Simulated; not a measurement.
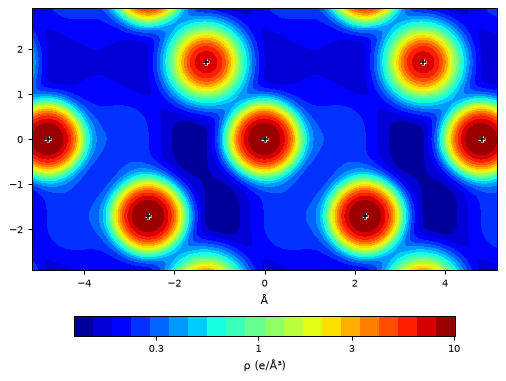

The valence pseudo-density on a plane through atoms (crosses mark nuclei in the plane).

These are results of DFT, r2SCAN, PAW with the program's default frozen-core files, scalar-relativistic; relaxation of cell and atoms, not measurements.

Candidates:
A. CaSe, a = 4.22 Å, b = 4.22 Å, c = 5.92 Å, α = 90.00°, β = 90.00°, γ = 90.00°. Space group I4/mmm; changed on purpose from its base cell (in-plane strain +0.005, out-of-plane length and atoms relaxed by PAW).
B. Ti₂O, a = 2.95 Å, b = 2.95 Å, c = 4.81 Å, α = 90.00°, β = 90.00°, γ = 120.00°. Space group P-3m1; computed without spin polarisation.

Which system is this?

Answer. Candidate B: Ti₂O on the (110) plane of the conventional cell, which holds Ti and O. Ti–O (2.14 Å): the density is about 0.42 e/Å³ at the midpoint. Ti–Ti (2.80 Å): ρ at the midpoint is about 0.23 e/Å³.

Of two timed runs behind this (r2SCAN relaxation; inputs of 2 to 3 atoms), the shorter took 22 s of wall time and the longer 49 s, on one thread of Arm Neoverse V1 or Arm Neoverse V2. The hosts were shared with other jobs. The program was a development build.
